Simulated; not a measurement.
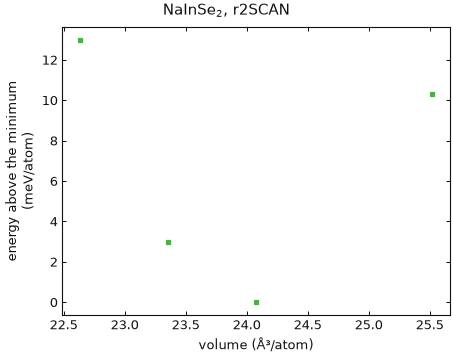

The figure shows the energy above the minimum against volume for NaInSe₂, space group R-3m (No. 166).

Cell as given: a = 7.336 Å, b = 7.336 Å, c = 7.336 Å, α = 31.61°, β = 31.61°, γ = 31.61°; 4 atoms.

Method: third-order Birch-Murnaghan fit to density functional energies at scaled volumes of the given relaxed cell, shape and atoms relaxed at each volume (as far as symmetry leaves them free); energies count from the fitted minimum; plane waves with PAW datasets, Γ-centred k mesh. Level: r2SCAN, no spin polarisation.

wave cutoff 500 eV; k mesh 9×9×9; occupations Gaussian; smearing width 0.02 eV.

The point at volume 24.799 Å³/atom is left out of the plot. What does the calculation give there?

```
volume (Å³/atom)  energy above the minimum (meV/atom)
          24.799                                  2.7
```

Limits of the calculation: odd k mesh can miss points on the zone edge.

Wall time of the runs with 4 atoms in the input, where recorded: r2SCAN fixed-volume relaxation (4 runs), 56 to 69 s each; r2SCAN cell relaxation, 1.7 min. They ran on one thread (processor not recorded). Each time covers all that its run computed. The program was a development build.
